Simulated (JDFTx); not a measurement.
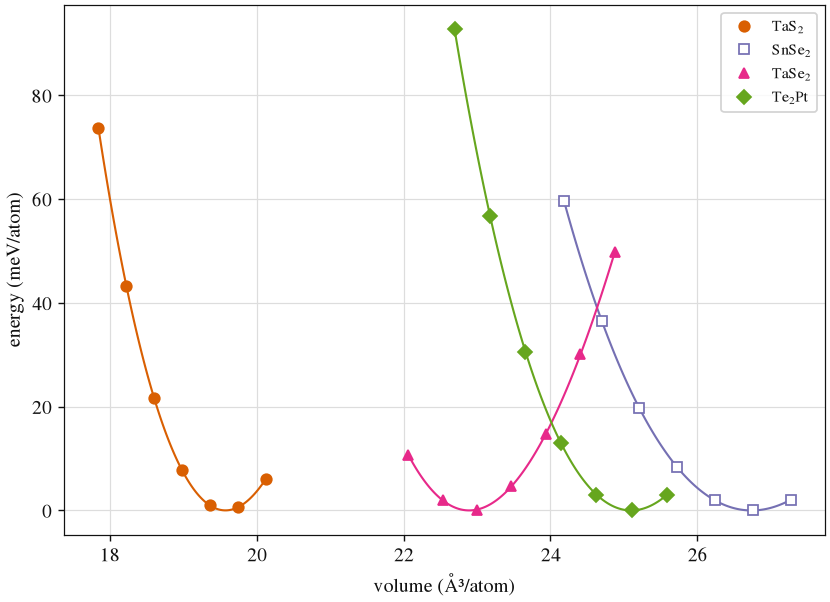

Plotted: energy against volume, with one curve for each compound, for SnSe₂, TaS₂, TaSe₂ and Te₂Pt (all in space group P-3m1 (No. 164)).

Method: plane-wave DFT, no spin polarisation; energies at scaled volumes of the given cell, shape and fractions fixed, counted from the fit's minimum, third-order Birch-Murnaghan fit (JDFTx 1.7.0 (patched build)). Level: PBEsol.

occupations Fermi–Dirac; smearing width 0.05 eV; potentials PseudoDojo SR PBEsol 0.4.1 standard.

Settings that differ: TaS2: density cutoff 6310 eV, wave cutoff 789 eV, k mesh 9×9×5; SnSe2: density cutoff 9360 eV, wave cutoff 1170 eV, k mesh 8×8×5; TaSe2: density cutoff 9360 eV, wave cutoff 1170 eV, k mesh 9×9×4; Te2Pt: density cutoff 9140 eV, wave cutoff 1140 eV, k mesh 8×8×5.

The numbers behind the figure:

TaS₂:
```json
{"volume (Å³/atom)": "17.85", "energy (meV/atom)": "73.70"}
{"volume (Å³/atom)": "18.23", "energy (meV/atom)": "43.32"}
{"volume (Å³/atom)": "18.60", "energy (meV/atom)": "21.61"}
{"volume (Å³/atom)": "18.98", "energy (meV/atom)": "7.74"}
{"volume (Å³/atom)": "19.36", "energy (meV/atom)": "0.96"}
{"volume (Å³/atom)": "19.74", "energy (meV/atom)": "0.59"}
{"volume (Å³/atom)": "20.12", "energy (meV/atom)": "6.02"}
```

SnSe₂:
```json
{"volume (Å³/atom)": "24.18", "energy (meV/atom)": "59.73"}
{"volume (Å³/atom)": "24.70", "energy (meV/atom)": "36.60"}
{"volume (Å³/atom)": "25.21", "energy (meV/atom)": "19.68"}
{"volume (Å³/atom)": "25.73", "energy (meV/atom)": "8.33"}
{"volume (Å³/atom)": "26.24", "energy (meV/atom)": "1.94"}
{"volume (Å³/atom)": "26.76", "energy (meV/atom)": "0.00"}
{"volume (Å³/atom)": "27.27", "energy (meV/atom)": "2.05"}
```

TaSe₂:
```json
{"volume (Å³/atom)": "22.06", "energy (meV/atom)": "10.77"}
{"volume (Å³/atom)": "22.53", "energy (meV/atom)": "1.97"}
{"volume (Å³/atom)": "23.00", "energy (meV/atom)": "0.17"}
{"volume (Å³/atom)": "23.47", "energy (meV/atom)": "4.66"}
{"volume (Å³/atom)": "23.94", "energy (meV/atom)": "14.81"}
{"volume (Å³/atom)": "24.41", "energy (meV/atom)": "30.06"}
{"volume (Å³/atom)": "24.88", "energy (meV/atom)": "49.88"}
```

Te₂Pt:
```json
{"volume (Å³/atom)": "22.69", "energy (meV/atom)": "92.74"}
{"volume (Å³/atom)": "23.18", "energy (meV/atom)": "56.83"}
{"volume (Å³/atom)": "23.66", "energy (meV/atom)": "30.59"}
{"volume (Å³/atom)": "24.14", "energy (meV/atom)": "12.98"}
{"volume (Å³/atom)": "24.63", "energy (meV/atom)": "3.06"}
{"volume (Å³/atom)": "25.11", "energy (meV/atom)": "0.00"}
{"volume (Å³/atom)": "25.59", "energy (meV/atom)": "3.07"}
```

Keep in mind: spin-orbit coupling left out, heavy elements (Te2Pt); the atomic fractions, and in a volume scan the shape, are frozen while scaling, which makes layered, chain and framework solids too stiff.
